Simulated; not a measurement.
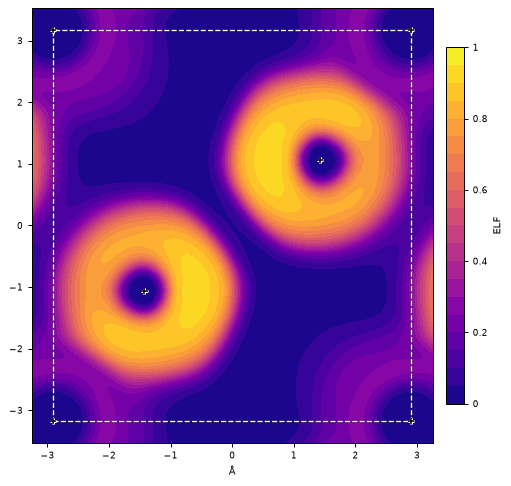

The electron localisation function on a plane through atoms (crosses mark nuclei in the plane).

Computed with DFT PBE+D3(BJ), scalar-relativistic, plane waves, PAW.

Candidates:
A. ZrSe3, a = 5.35 Å, b = 3.72 Å, c = 9.34 Å, α = 90.00°, β = 97.21°, γ = 90.00°. Space group P2₁/m.
B. TlSe, a = 8.01 Å, b = 8.01 Å, c = 7.04 Å, α = 90.00°, β = 90.00°, γ = 90.00°. Space group I4/mcm.
C. SnS2, a = 3.67 Å, b = 3.67 Å, c = 5.81 Å, α = 90.00°, β = 90.00°, γ = 120.00°. Space group P-3m1.

> Which candidate gave the map?

Candidate C: SnS2 on the (110) plane of the conventional cell, which holds Sn and S. Sn–S (2.58 Å): the ELF peaks at about 0.85 in the valence shell of S, 0.8 Å from its nucleus, and is about 0.55 at the midpoint.

Timing: 3 timed runs behind this (PBE+D3(BJ) cell relaxation; inputs of 3 to 8 atoms) needed 9.9 s to 2.4 min of wall time each, on 2 to 4 threads of Arm Neoverse V1 or Arm Neoverse V2 (where recorded). Some hosts were shared, and the program was a development build.
